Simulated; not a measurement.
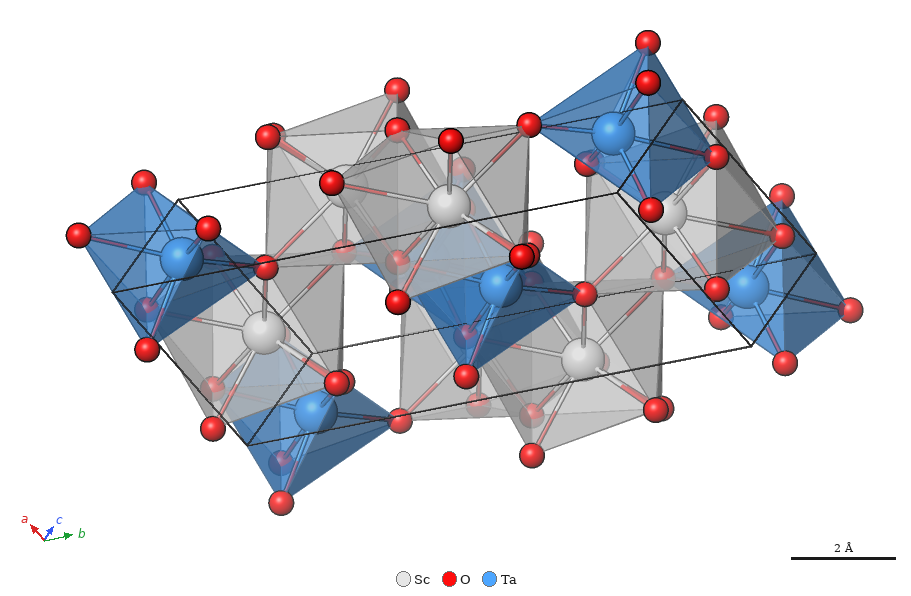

This polyhedral model is shown from a general direction. The conventional unit cell is outlined; an atom on or near a face, edge or corner is repeated at each equivalent position. Some neighbours outside the box are added.

The composition is ScTaO₄.

**To which atoms is each Sc bonded?**

Each Sc has eight O at about 2.1 to 2.4 Å. Some metal-metal contacts may not be counted.

**Which atoms are bonded to Ta?**

Each Ta has six O at about 1.9 to 2.2 Å. Some metal-metal contacts may not be counted.

**How far does the bonding extend?**

The bonds build a three-dimensional framework.

The model was built from a structure based on an entry of the Materials Project, with elements exchanged, so it need not be a known form of the compound. Earlier steps of the study, as a rule a relaxation of our own, may have changed the cell and positions, so they can lie some per cent off the listed ones. It went into a calculation with the program.

The PBEsol single point behind this (24 atoms in its input) took 2.8 s (wall time) on 8 threads of Arm Neoverse V1, with a peak memory of 1.1 GiB. The host was shared, so the time is rough. The program was a development build.
